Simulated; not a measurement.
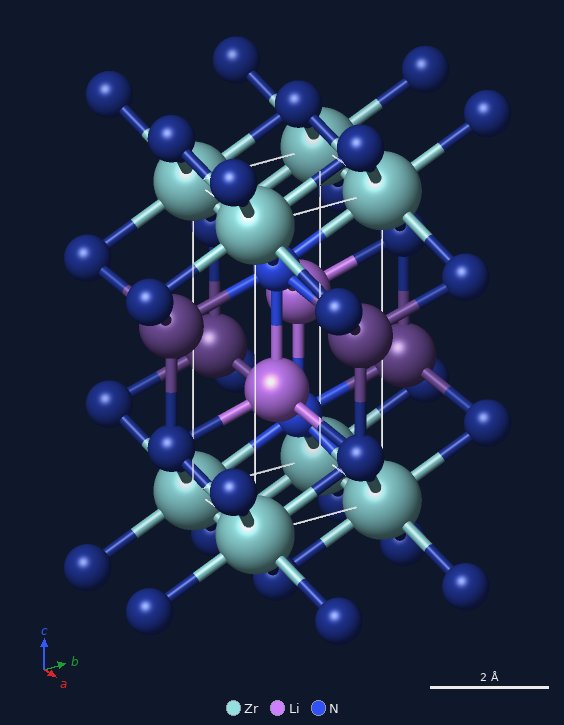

Shown here is a ball-and-stick view of the crystal, taken slightly off an axis. The unit cell is outlined; an atom on or near a face, edge or corner is repeated at each equivalent position. Neighbours across the faces are drawn wherever a bond reaches them, in fainter colours.

Li2ZrN2, a = 3.332 Å, b = 3.292 Å, c = 5.428 Å, α = 90.00°, β = 90.00°, γ = 120.40°. Strictly the space group is C2/m (No. 12, within 0.01 Å). It is a distorted form of a primitive hexagonal structure, space group P-3m1 (No. 164) within 0.25 Å: CaAl₂Si₂ type. The structure comes from a structure listed in the Materials Project. The cell was then strained or its atoms displaced on purpose. An electronic-structure calculation with the program was run on it.

This one geometry was computed with an electronic-structure code (DFT, plane waves, PAW) at three levels of theory: r2SCAN, PBE and HSE06. It was relaxed with r2SCAN and then strained.

> Which level gives the highest pressure at this volume, and what does that say about its equilibrium volume?

Highest: PBE (-0.9 GPa), which points to the largest equilibrium volume. Lowest, with the smallest volume: HSE06 (-4.7 GPa). Levels within 0.5 GPa of each other can't be told apart.

> How does the band gap change with the level of theory?

PBE: a gap of 1.75 eV, indirect; r2SCAN: a gap of 2.13 eV, indirect; HSE06: a gap of 2.78 eV, indirect.

> Collect the results in a table.

| level | cutoff (eV) | k-mesh of the run's cell | gap (eV) | pressure (GPa) |
| --- | --- | --- | --- | --- |
| r2SCAN | 500 | 12×12×6 | 2.13 | -2.6 |
| PBE | 420 | 12×12×6 | 1.75 | -0.9 |
| HSE06 | 420 | 6×6×4 | 2.78 | -4.7 |

Gaps are taken on the k-mesh, the band path or extra points of each run.

Wall-clock times with 5 atoms in the input: PBE single point, 3.7 s; r2SCAN single point, 9.5 s; HSE06 single point, 50 s. They ran on 4 threads of Arm Neoverse V1. Launch command: `dft run input.yaml --threads 4 --pin off --max-ram 4608MiB --backend cpu --events-out ev --progress --plain --runs-dir out`. Each time covers all that its run computed. The hosts were shared, and the program was a development build.
